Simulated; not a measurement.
Structure data:

```yaml
crystal:
  lattice:
    - [3.42870, 0.00000, 0.00000]
    - [0.00000, 3.42870, 0.00000]
    - [0.00000, 0.00000, 13.63283]
  atoms:
    - { symbol: As, position: [0.00000, 0.00000, 0.11003] }
    - { symbol: Ta, position: [0.00000, 0.50000, 0.25278] }
    - { symbol: As, position: [0.50000, 0.00000, 0.32243] }
    - { symbol: Ta, position: [0.00000, 0.00000, 0.46518] }
    - { symbol: As, position: [0.50000, 0.50000, 0.53482] }
    - { symbol: Ta, position: [0.50000, 0.00000, 0.67757] }
    - { symbol: As, position: [0.00000, 0.50000, 0.74722] }
    - { symbol: Ta, position: [0.50000, 0.50000, 0.88997] }
```

Question: Give a crystallographic description of this input.

Answer: The structure is one of TaAs. The lattice is primitive orthorhombic and the space group Pmm2 (No. 25). Cell content 4 Ta, 4 As; Z = 4. The contacts within bonding distance build TaAs layers parallel to (001).

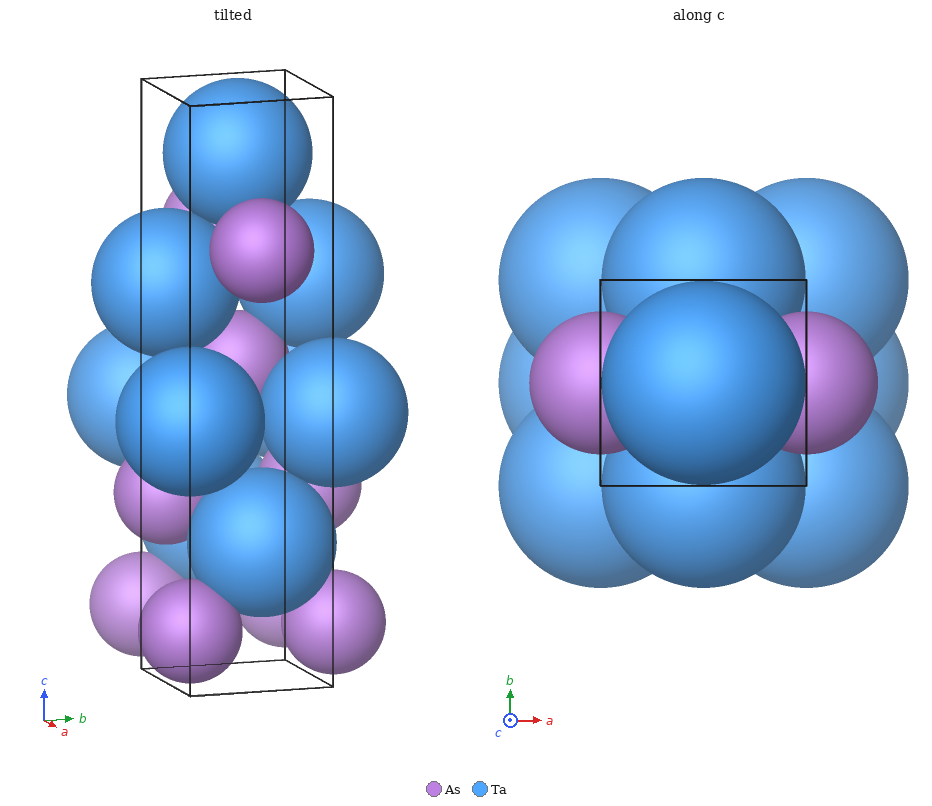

The image is a space-filling drawing of a crystal, viewed slightly off an axis and along the c axis. One conventional unit cell is outlined, and atoms on its boundary appear in each equivalent place. Colours: tantalum blue, arsenic purple.

Provenance: a structure based on an entry of the Materials Project, from which, or from its relaxed cell, a slab was cut. Earlier steps of the study may have refined or changed the cell and positions. A calculation with the program used it as input.

At this level of theory the cell isn't at rest (forces up to 2.3 eV/Å), so its distances can differ from those at equilibrium, the more so the softer the solid.

Run time: the PBEsol single point behind this (8 atoms in its input) took 1.8 min on one thread of Intel Xeon Platinum 8259CL (Skylake/Cascade Lake), with a peak memory of 0.61 GiB. The command was `dft run input.yaml --threads 1 --pin off --max-ram 2560MiB --backend cpu --events-out ev --progress --plain --runs-dir out`. The host was shared, and the program was a development build.
